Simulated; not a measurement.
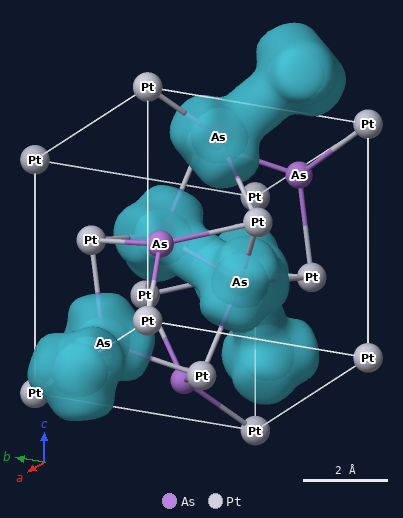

*As2Pt. Isosurface of the ELF at 0.55 (cyan), seen at an oblique angle. Only the valence region is drawn (cores and ρ < 0.01 e/Å³ removed). Sticks mark near contacts.*

Space group Pa-3.

Computed with DFT LDA, scalar-relativistic, plane waves, PAW.

Input

```
crystal:
  lattice:
    - [6.0579236455, 0.0, 0.0]
    - [0.0, 6.0579236455, 0.0]
    - [0.0, 0.0, 6.0579236455]
  atoms:
    - { symbol: As, position: [0.3834645236, 0.3834645236, 0.3834645236] }
    - { symbol: As, position: [0.1165354764, 0.6165354764, 0.8834645236] }
    - { symbol: As, position: [0.8834645236, 0.1165354764, 0.6165354764] }
    - { symbol: As, position: [0.6165354764, 0.8834645236, 0.1165354764] }
    - { symbol: As, position: [0.6165354764, 0.6165354764, 0.6165354764] }
    - { symbol: As, position: [0.8834645236, 0.3834645236, 0.1165354764] }
    - { symbol: As, position: [0.1165354764, 0.8834645236, 0.3834645236] }
    - { symbol: As, position: [0.3834645236, 0.1165354764, 0.8834645236] }
    - { symbol: Pt, position: [0.0, 0.0, 0.0] }
    - { symbol: Pt, position: [0.5, 0.0, 0.5] }
    - { symbol: Pt, position: [0.5, 0.5, 0.0] }
    - { symbol: Pt, position: [0.0, 0.5, 0.5] }
basis:
  ecutwfc: 420
kpoints:
  mp_grid: { grid: [6, 6, 6] }
hamiltonian:
  xc: lda
scf:
  occupations: { method: gaussian, width: 0.02 }
output:
  forces: true
  stress: true
  eigenvalues: true
  write_density: true
  write_potential: true
  elf: true
  volumetric_format: npy
relax:
  adjacent_minimum: "off"
  f_tol: 0.005
  max_steps: 50
  cell: { stress_tol: 0.05 }
```

Launched as:

```sh
dft run input.yaml --threads 4 --pin off --max-ram 10240MiB --backend cpu --events-out ev --progress --plain --runs-dir out
```

Below, planes, directions and counts refer to the conventional cell (a = 5.94 Å, b = 5.94 Å, c = 5.94 Å, α = 90.00°, β = 90.00°, γ = 90.00°).

The fields are those of the relaxed geometry.

Describe the localisation domains.

At this value the surface marks out four regions between bonded As–As atoms (shared pairs), counted in one cell of 12 atoms. Regions shared between cells count once. Along the contacts the grid gives the following. As–As (2.41 Å): the ELF peaks at about 0.80 between the atoms, as expected for a covalent bond. As–Pt (2.48 Å): the ELF is about 0.50 at the midpoint.

The LDA cell relaxation behind this (12 atoms in its input) took 60 s of wall time on 4 threads of Arm Neoverse V2, with a peak memory of 1.1 GiB. The host was shared, so the time is rough. The program was a development build.
